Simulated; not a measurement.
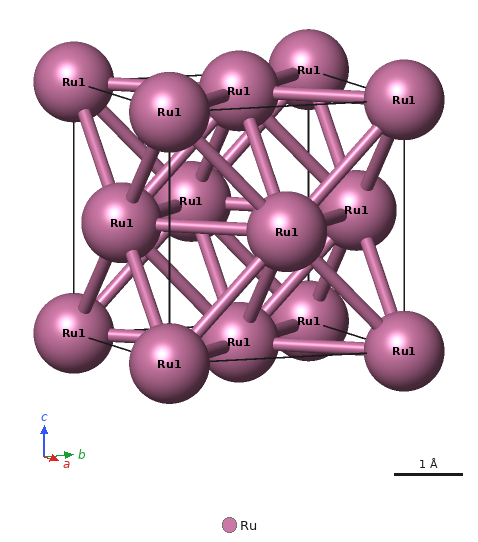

**Figure 1.** The structure as given in the input (ball-and-stick view of the cell 4 times as large as that of the calculation, set on its symmetry axes, seen slightly off an axis; atoms are numbered from 1 in the order of the input). Near neighbours in the crystal (not all of them lie inside the picture): Ru has 12 Ru at 2.66 Å.

Ru: geometry relaxation

The run: geometry relaxation of Ru (Fm-3m, 1 atom in the cell). Method and program: DFT PBEsol, scalar-relativistic, plane waves, PAW, no spin polarisation.

The structure derives from an entry of the Crystallography Open Database. Figures and captions count atoms from 1; the log counts them from 0 in places.

Input file
```yaml
crystal:
  lattice:
    - [0.0, -1.881884903, -1.881884903]
    - [1.881884903, 0.0, -1.881884903]
    - [1.881884903, -1.881884903, 0.0]
  atoms:
    - { symbol: Ru, position: [0.0, 0.0, 0.0] }
basis:
  ecutwfc: 420
kpoints:
  mp_grid: { grid: [20, 20, 20] }
hamiltonian:
  xc: pbesol
scf:
  occupations: { method: gaussian, width: 0.1 }
output:
  forces: true
  stress: true
  eigenvalues: true
  write_density: true
  write_potential: true
  elf: true
  volumetric_format: npy
relax:
  adjacent_minimum: "off"
  f_tol: 0.005
  max_steps: 80
  cell: { stress_tol: 0.05 }
```

Hardware: 2 threads of an x86-64 CPU, shared host.

Launched with:
```bash
dft run input.yaml --threads 2 --pin off --max-ram 6144MiB --backend cpu --events-out ev --progress --plain --runs-dir out
```

What the program printed
```
Engine: dft, x86_64-unknown-linux-gnu
Pseudopotentials: kind: paw
Pseudopotential: Ru, paw, valence charge 16, recommended cutoff 420 eV (normal), Ru.paw
Functional definition: PBEsol
  exchange = pbesol_x
  correlation = pbesol_c
Crystal: 1 atoms, lattice volume = 13.329 Å³
Basis set: ecut = 420 eV, 259 PW (Γ), exchange–correlation on 36×36×36 points (8 copies of the dense FFT grid, shifted against one another)
Bands: 12, of which v1, the nominal top of the filled ones, is band 8 counted from 1 (7 counted from 0)
Symmetry: 48 space group operations
Space group: Fm-3m (ITA 225), of the structure as read, at distance tolerance 2.4e-5 Å
k-points: 256 of 8000
Non-local potential: Ru, projectors of the file, l = 0: 3, l = 1: 2, l = 2: 2, l = 3: 1
PAW form: soft (Blöchl's): semilocal exchange-correlation on the pseudo side does not see the compensation charge
PAW frozen core: Ru, regenerated for the run's functional, and the local potential with it (the file was generated under x = pbe(κ = 0.804, μ = 0.2195149727645171), c = pbe(β = 0.06672455060314922))
PAW one-centre angular grid: Ru, 590 points (default); XC on 64 Gauss nodes
Initial density: superposition of atomic densities (neutral atoms: chi_scale 0, normalization atom), corrected by the library's trained network
Initial wavefunctions: pseudopotential atomic-orbital guess
Functional: x = pbesol(κ = 0.804, μ = 0.12345679012345678), c = pbesol(β = 0.046)
SCF iter   1: F=—  HF=-5816.387465 eV  |F-HF|=—  |Δ(HF+E_count)|=         —  Δρ=1.00e-2  dr2=6.72e-3  ethr=1.77e-3  ⟨swp⟩=5.0  Hψ=17224  notcnv=0
preconditioner: auto → none  [metal: Δε(μ)=0.005 eV  Ē_g=11.775 eV  σ=0.100 eV  W_gap=0.03  n_scr=0 (ndim 8)  ℏωp=28.8 eV  f_vac=0.000  D(μ)=1.33/eV (n_scr^D=14)]
SCF iter   2: F=—  HF=-5816.384554 eV  |F-HF|=—  |Δ(HF+E_count)|=   2.91e-3  Δρ=3.41e-3  dr2=3.24e-4  ethr=4.20e-5  ⟨swp⟩=2.2  Hψ=7339  notcnv=0
SCF iter   3: F=—  HF=-5816.384555 eV  |F-HF|=—  |Δ(HF+E_count)|=   1.09e-6  Δρ=1.58e-3  dr2=5.68e-5  ethr=2.03e-6  ⟨swp⟩=2.2  Hψ=4331  notcnv=0
SCF iter   4: F=—  HF=-5816.384569 eV  |F-HF|=—  |Δ(HF+E_count)|=   1.35e-5  Δρ=6.69e-4  dr2=1.02e-5  ethr=3.55e-7  ⟨swp⟩=1.0  Hψ=3033  notcnv=0
SCF iter   5: F=—  HF=-5816.384571 eV  |F-HF|=—  |Δ(HF+E_count)|=   2.40e-6  Δρ=1.42e-4  dr2=4.64e-7  ethr=6.39e-8  ⟨swp⟩=1.0  Hψ=3033  notcnv=0
SCF iter   6: F=-5816.384571 eV  HF=-5816.384571 eV  |F-HF|=1.32e-9  |Δ(HF+E_count)|=   1.33e-7  Δρ=1.46e-5  dr2=5.17e-9  ethr=6.25e-10  ⟨swp⟩=7.8  Hψ=17582  notcnv=0
SCF 1 converged in 6 iterations: F = -5816.384571 eV  dr2 = 5.17e-9
  greatest PAW one-centre occupation: 0.998 electrons in one spin orbital (limit 2), on the Ru atom at site 0 (counted from 0), in its partial waves of l = 0
relax step   1: F+E_penalty+E_count = -5816.38457125 eV  Δ(F+E_penalty+E_count) = +0.000e0 eV  max|allowed force component| = 0.000e0 eV/Å  Δτ_max = 0.0000 Å  P = +1.380 GPa  Ω = 13.329 Å³  (6 SCF iters, dr2 threshold 1.00e-7 eV, accepted)
Crystal: 1 atoms, lattice volume = 13.435 Å³
Initial density: handed on by an earlier stage of this run
Initial wavefunctions: those handed on with the density
iter 1 solved again at ethr=1.85e-7 eV; its pass at ethr=3.10e-3 eV (dr2=2.96e-5 eV) is discarded
SCF iter   1: F=—  HF=-5816.384564 eV  |F-HF|=—  |Δ(HF+E_count)|=         —  Δρ=5.93e-4  dr2=3.49e-5  ethr=1.85e-7  ⟨swp⟩=2.0  Hψ=20931  notcnv=0
preconditioner: auto → none  [metal: Δε(μ)=0.016 eV  Ē_g=11.683 eV  σ=0.100 eV  W_gap=0.09  n_scr=0 (ndim 8)  ℏωp=28.7 eV  f_vac=0.000  D(μ)=1.36/eV (n_scr^D=14)]
SCF iter   2: F=—  HF=-5816.384558 eV  |F-HF|=—  |Δ(HF+E_count)|=   6.24e-6  Δρ=2.79e-4  dr2=3.42e-6  ethr=1.85e-7  ⟨swp⟩=2.2  Hψ=4318  notcnv=0
SCF iter   3: F=—  HF=-5816.384558 eV  |F-HF|=—  |Δ(HF+E_count)|=   2.39e-7  Δρ=1.11e-4  dr2=5.88e-7  ethr=2.14e-8  ⟨swp⟩=2.2  Hψ=5178  notcnv=0
SCF iter   4: F=-5816.384558 eV  HF=-5816.384558 eV  |F-HF|=1.08e-9  |Δ(HF+E_count)|=   2.12e-7  Δρ=5.90e-6  dr2=1.34e-9  ethr=6.25e-10  ⟨swp⟩=5.9  Hψ=16581  notcnv=0
SCF 2 converged in 4 iterations: F = -5816.384558 eV  dr2 = 1.34e-9
relax step   2: F+E_penalty+E_count = -5816.38455845 eV  Δ(F+E_penalty+E_count) = +1.281e-5 eV  max|allowed force component| = 0.000e0 eV/Å  Δτ_max = 0.0000 Å  P = -1.308 GPa  Ω = 13.435 Å³  energy of the carried Pulay correction = -3.003e-5 eV  (4 SCF iters, dr2 threshold 1.00e-7 eV, accepted)
Crystal: 1 atoms, lattice volume = 13.383 Å³
iter 1 solved again at ethr=4.74e-8 eV; its pass at ethr=3.10e-3 eV (dr2=7.58e-6 eV) is discarded
SCF iter   1: F=—  HF=-5816.384788 eV  |F-HF|=—  |Δ(HF+E_count)|=         —  Δρ=2.90e-4  dr2=8.41e-6  ethr=4.74e-8  ⟨swp⟩=2.0  Hψ=20317  notcnv=0
preconditioner: auto → none  [metal: Δε(μ)=0.015 eV  Ē_g=11.723 eV  σ=0.100 eV  W_gap=0.09  n_scr=0 (ndim 8)  ℏωp=28.7 eV  f_vac=0.000  D(μ)=1.35/eV (n_scr^D=14)]
SCF iter   2: F=—  HF=-5816.384786 eV  |F-HF|=—  |Δ(HF+E_count)|=   2.00e-6  Δρ=1.35e-4  dr2=8.04e-7  ethr=4.74e-8  ⟨swp⟩=2.2  Hψ=4274  notcnv=0
SCF iter   3: F=—  HF=-5816.384786 eV  |F-HF|=—  |Δ(HF+E_count)|=   2.48e-8  Δρ=5.39e-5  dr2=1.39e-7  ethr=6.25e-10  ⟨swp⟩=8.1  Hψ=20366  notcnv=0
SCF iter   4: F=-5816.384786 eV  HF=-5816.384786 eV  |F-HF|=2.26e-10  |Δ(HF+E_count)|=   4.14e-8  Δρ=2.85e-6  dr2=3.28e-10  ethr=6.25e-10  ⟨swp⟩=6.8  Hψ=14734  notcnv=0
SCF 3 converged in 4 iterations: F = -5816.384786 eV  dr2 = 3.28e-10
relax step   3: F+E_penalty+E_count = -5816.38478599 eV  Δ(F+E_penalty+E_count) = -2.275e-4 eV  max|allowed force component| = 0.000e0 eV/Å  Δτ_max = 0.0000 Å  P = -0.010 GPa  Ω = 13.383 Å³  energy of the carried Pulay correction = -1.539e-5 eV  (4 SCF iters, dr2 threshold 1.00e-7 eV, accepted)
Initial wavefunctions: pseudopotential atomic-orbital guess (no wavefunctions were taken with the density)
iter 1 solved again at ethr=1.75e-7 eV; its pass at ethr=3.10e-3 eV (dr2=2.80e-5 eV) is discarded
SCF iter   1: F=—  HF=-5816.384800 eV  |F-HF|=—  |Δ(HF+E_count)|=         —  Δρ=9.71e-6  dr2=1.82e-9  ethr=1.75e-7  ⟨swp⟩=3.2  Hψ=25709  notcnv=0
eigensolver tolerance schedule: the retry pair's looser diagonalisation over-reported the residual by 15364.86 of it (diagonalisation noise at 6.60 of the residual, at the tolerance the schedule requests for it); recorded, not acted on — ethr = c·dr2/N_el stays at c = 1.0e-1
SCF iter   2: F=—  HF=-5816.384801 eV  |F-HF|=—  |Δ(HF+E_count)|=   6.02e-7  Δρ=4.84e-6  dr2=4.34e-10  ethr=1.14e-11  ⟨swp⟩=2.5  Hψ=5404  notcnv=0
SCF iter   3: F=—  HF=-5816.384801 eV  |F-HF|=—  |Δ(HF+E_count)|=  1.80e-10  Δρ=5.10e-7  dr2=1.85e-11  ethr=2.71e-12  ⟨swp⟩=2.9  Hψ=5141  notcnv=0
SCF iter   4: F=-5816.384801 eV  HF=-5816.384801 eV  |F-HF|=2.73e-12  |Δ(HF+E_count)|=  9.09e-12  Δρ=1.91e-7  dr2=1.65e-12  ethr=1.00e-12  ⟨swp⟩=5.0  Hψ=11316  notcnv=0
SCF 4 converged in 4 iterations: F = -5816.384801 eV  dr2 = 1.65e-12
relax step   4: F+E_penalty+E_count = -5816.38480090 eV  Δ(F+E_penalty+E_count) = -1.491e-5 eV  max|allowed force component| = 0.000e0 eV/Å  Δτ_max = 0.0000 Å  P = -0.011 GPa  Ω = 13.383 Å³  stress off target by 1.14e-2 GPa  SCF on the basis re-selected at this cell (its energy is not comparable with the rows above)  (4 SCF iters)
```

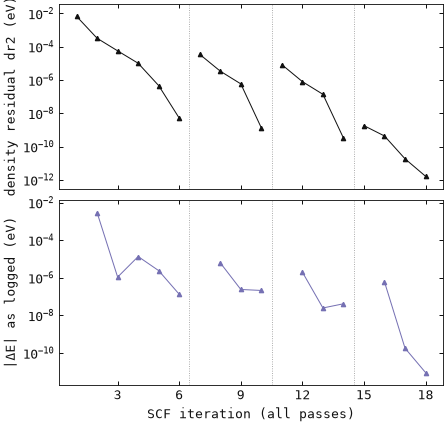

**Figure 2.** Convergence of the self-consistent field: density residual dr2 and size of the energy change against the SCF iteration. The dotted lines part the SCF passes of the relaxation: geometry steps, rejected trials and re-solves on a re-selected basis. The passes take 6, 4, 4 and 4 iterations.

```
basis re-selected at this cell: Δ(F+E_penalty+E_count) = -1.491e-5 eV, ΔP = -0.002 GPa vs the last step (what re-selecting the basis moved, of the pressure what is left beyond the Pulay correction that the steps carried, after the strain that the cell walked since its last selection, with what the two solves' SCF thresholds leave and, on support functions, any second-order correction that the steps lacked; it is no measure of the basis error at this ecutwfc). This SCF's stress stands 1.14e-2 GPa from its target on what of the cell is left free (relax.cell.stress_tol is 5.00e-2 GPa) and its largest allowed force component is 0.00e0 eV/Å (relax.f_tol is 5.00e-3 eV/Å): within both
SCF converged after 4 iterations
Free energy (F): -5816.384801 eV
Harris-Foulkes:  -5816.384801 eV  (|F-HF|=2.73e-12)
Internal energy: -5816.378039 eV  (E = F + TS)
E sigma→0 (E₀):  -5816.381420 eV
Entropy (-TS):   -0.006762 eV (-6.762 meV/atom)
Fermi energy:    23.718197 eV
--- Per-component energies (eV) ---
  E_band       = -48.735407
  E_kinetic    = 514.710683
  E_local      = -1242.720918  (includes V_loc(G=0)·N_el)
  E_nonlocal   = 344.864457
  E_hartree    = 397.943991
  E_xc         = -189.741596
  E_vxc        = -239.038040  (∫ρ·V_xc dr)
  E_paw        = -3399.461167  (= ΣΔE_a)
  E_vpaw       = -222.439334  (= ΣTr[D̂ρ^β])
  E_aug_tail   = -0.000221  (compensation charges beyond the density's cutoff)
  E_ewald      = -2242.226564
  E_core_change = 0.253296  (= ΣΔE_core)
  E_smearing   = -0.006762  (= −TS)
  E_closure    = 0.000000  (closes the sum)
  Σ components = -5816.384801   (vs F -5816.384801, Δ=0.00e0)
--- Forces (eV/Å), atoms counted from 1 ---
  atom   1  Ru    -0.00000000    -0.00000000     0.00000000
  max |Σ_I F_I| component: 5.75e-32 eV/Å
--- Stress (GPa, compression-positive) ---
       -0.011446       0.000000       0.000000
        0.000000      -0.011446      -0.000000
        0.000000      -0.000000      -0.011446
  P = ⅓ Tr σ = -0.0114 GPa (-0.114 kbar)
--- Band table (eV; the first three rows and the last of 256) ---
  k-point 0: bands = ["-49.2783", "-18.6405", "-18.6405", "-18.6405", "15.6478", "21.0557", "21.0557", "21.0557", "23.5834", "23.5834", "38.4955", "44.1590"]
  k-point 1: bands = ["-49.2736", "-18.6695", "-18.6442", "-18.6442", "15.7567", "20.9970", "21.1025", "21.1025", "23.5524", "23.5524", "38.6792", "43.6529"]
  k-point 2: bands = ["-49.2600", "-18.7531", "-18.6551", "-18.6551", "16.0707", "20.8443", "21.2285", "21.2285", "23.4793", "23.4793", "39.1921", "42.5408"]
  k-point 255: bands = ["-49.0201", "-19.3807", "-19.3807", "-19.0643", "18.6548", "20.1682", "20.1682", "23.1974", "26.0447", "34.3177", "34.3177", "35.8500"]
--- Relaxed structure (3 steps of the walk, 3 accepted, 1 SCFs on fresh bases) ---
  F+E_penalty+E_count = -5816.38480090 eV   max|allowed force component| = 0.000e0 eV/Å   (the final SCF, on the basis selected at the relaxed cell)
  cell:  # Å, volume = 13.3834 Å³
    - [1.9227067905379455e-34, -1.8844236919986885, -1.8844236919986885]
    - [1.8844236919986885, -2.9298389189149645e-34, -1.8844236919986885]
    - [1.8844236919986885, -1.8844236919986885, -7.762480831364374e-35]
  atoms:
    - { symbol: Ru, position: [-0.0, 0.0, 0.0] }
```

Trajectory as extended XYZ (Å, eV, eV/Å), 4 frames, from step=1 to step=4
```
1
Lattice="0.0000 -1.8819 -1.8819 1.8819 0.0000 -1.8819 1.8819 -1.8819 0.0000" Properties=species:S:1:pos:R:3:forces:R:3 step=1 energy=-5816.38457 pressure_GPa=1.38
Ru    0.0000    0.0000    0.0000    0.0000   0.0000   0.0000
1
Lattice="0.0000 -1.8868 -1.8868 1.8868 0.0000 -1.8868 1.8868 -1.8868 0.0000" Properties=species:S:1:pos:R:3:forces:R:3 step=2 energy=-5816.38456 pressure_GPa=-1.31
Ru    0.0000    0.0000    0.0000    0.0000   0.0000   0.0000
1
Lattice="0.0000 -1.8844 -1.8844 1.8844 0.0000 -1.8844 1.8844 -1.8844 0.0000" Properties=species:S:1:pos:R:3:forces:R:3 step=3 energy=-5816.38479 pressure_GPa=-0.01
Ru    0.0000    0.0000    0.0000    0.0000   0.0000   0.0000
1
Lattice="0.0000 -1.8844 -1.8844 1.8844 0.0000 -1.8844 1.8844 -1.8844 0.0000" Properties=species:S:1:pos:R:3:forces:R:3 step=4 energy=-5816.38480 pressure_GPa=-0.01
Ru    0.0000    0.0000    0.0000    0.0000   0.0000   0.0000
```

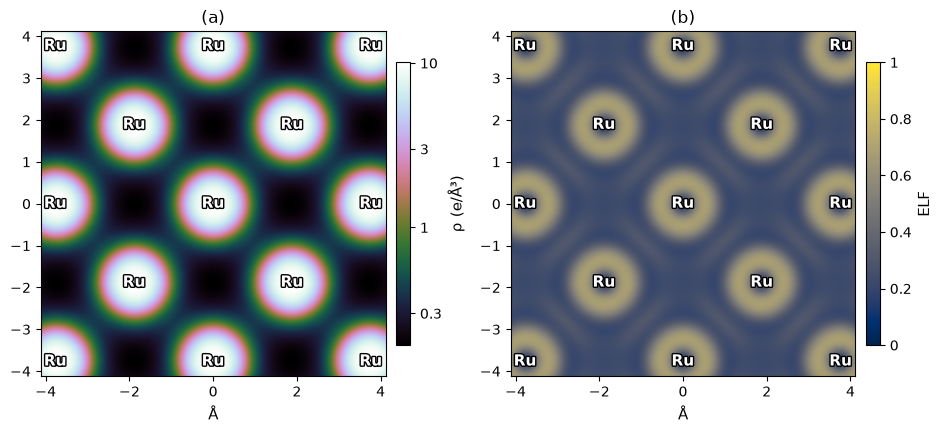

**Figure 3.** (a) valence charge density (pseudo); (b) electron localisation function on the (010) plane of the conventional cell. The plane passes through Ru nuclei. Ru–Ru (2.66 Å): the density is about 0.41 e/Å³ at the midpoint; the ELF is about 0.30 at the midpoint; no shared electron pair. Away from the nuclei the density in this plane falls to 0.19 e/Å³ at its lowest. The strong features right at Ru lie inside the PAW spheres (semicore, d or f shells) and say nothing about bonding. The plotted fields are those of the smooth pseudo-waves, so they aren't physical inside the PAW spheres.

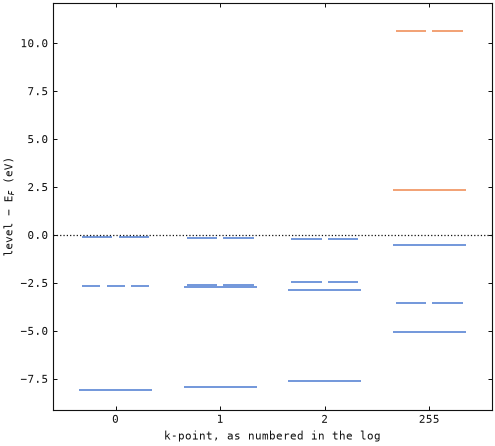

**Figure 4.** Kohn–Sham levels near the Fermi level (dotted) at the few k-points that the log prints; levels within 0.02 eV of each other stand side by side. The system is metallic on the full mesh.

Summary

- outcome: converged
- space group (tolerance 0.01 Å): Fm-3m (225)
- electrons treated: 16
- free energy: −5816.3848 eV
- Fermi energy: 23.718 eV
- gap on the k-point mesh: none (metallic)
- pressure: −0.01 GPa
- final volume: 13.38 Å³
- largest force (length of the vector) at the end: under 0.001 eV/Å
- final cell: a = 2.665 Å, b = 2.665 Å, c = 2.665 Å, α = 60.00°, β = 60.00°, γ = 60.00°
- wall time: 3.4 s (CPU time 6.1 s)
- peak memory: 0.38 GiB
